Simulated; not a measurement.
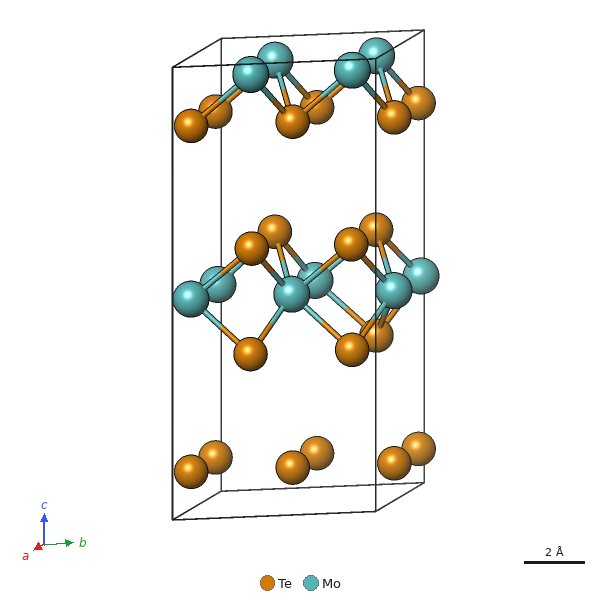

Ball-and-stick representation of a periodic structure, projected slightly off an axis. The outline marks the supercell. The host is Te₂Mo, in a cell of 24 sites, and the cell is neutral.

> Name the defect and give its surroundings.

A tellurium vacancy. Around the empty site lie three Mo at about 2.7 Å.

Theory: DFT PBE, scalar-relativistic, plane waves, PAW. Numerical settings: a plane-wave cutoff of 420 eV, a 2×2×2 k-point grid, Gaussian smearing of 0.01 eV, collinear spins.

> Is the defect magnetic?

No net moment in this solution.

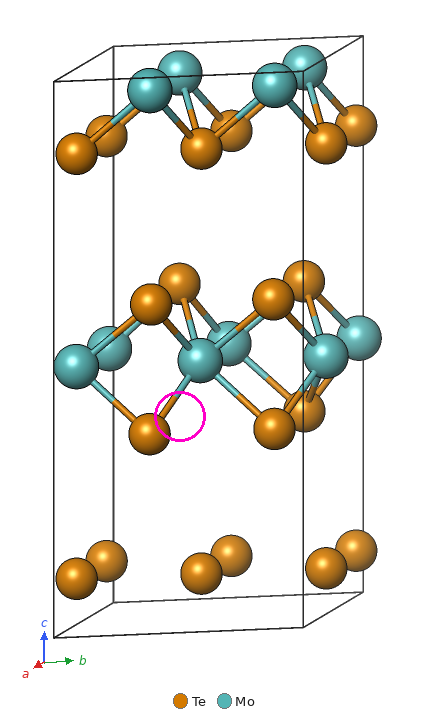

The same cell with a ring at the defect's site.

The atoms were relaxed in the host's cell with DFT PBE, scalar-relativistic, plane waves, PAW.

Time and hardware: the PBE relaxation behind this (23 atoms in its input) took 4.4 min on 4 threads of Intel Xeon Platinum 8259CL (Skylake/Cascade Lake), with a peak memory of 3.7 GiB. The machine was shared, so the time is rough. The program was a development build.
